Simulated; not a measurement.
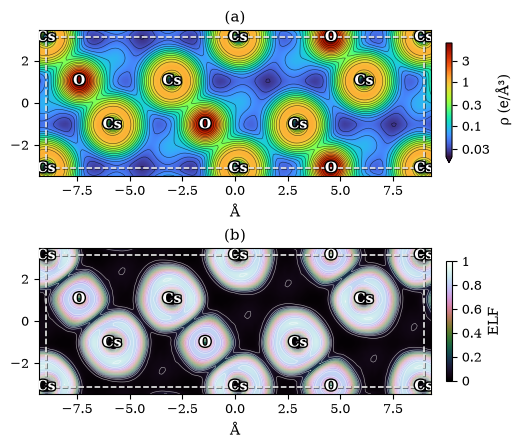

*Cs$_{2}$O. (a) valence electron density; (b) electron localisation function on the (110) plane of the conventional cell.*

Space group R-3m; computed pressure about 15 GPa in this cell.

Theory: DFT, PBEsol, PAW with the program's default frozen-core files, scalar-relativistic; relaxation of cell and atoms.

```xyz
9
Lattice="3.5931 0.0000 0.0000 -1.7965 3.1117 0.0000 0.0000 0.0000 17.9354" Properties=species:S:1:pos:R:3 pbc="T T T"
Cs    0.0000    0.0000    4.4099
Cs    1.7965    1.0372   10.3883
Cs    0.0000    2.0745   16.3667
Cs    1.7965    1.0372    1.5686
Cs    0.0000    2.0745    7.5470
Cs    0.0000    0.0000   13.5254
O     0.0000    0.0000    0.0000
O     1.7965    1.0372    5.9784
O     0.0000    2.0745   11.9570
```

Interpret the plot.

Answer.
- Atoms in the plane: Cs and O.
- Cs–O (2.60 Å): ρ is about 0.32 e/Å³ halfway; the ELF is about 0.20 at the midpoint: a largely ionic contact.
- Between the atoms the lowest density in this plane is 0.03 e/Å³.
- The features right at Cs lie inside the PAW spheres, where the map follows smoothed inner orbitals and isn't to be read closely.

Does the calculation give a band gap?

Answer. It is gapped, with a Kohn–Sham gap of 1.8 eV on the k-point mesh (the band edges may lie off the mesh, which would make the gap smaller).

The PBEsol relaxation behind this (3 atoms in its input) took 35 s (wall time) on one thread of Arm Neoverse V1, with a peak memory of 0.38 GiB. Command: `dft run input.yaml --threads 1 --pin off --max-ram 3072MiB --backend cpu --events-out ev --progress --plain --runs-dir out`. The host was shared with other jobs. The program was a development build.
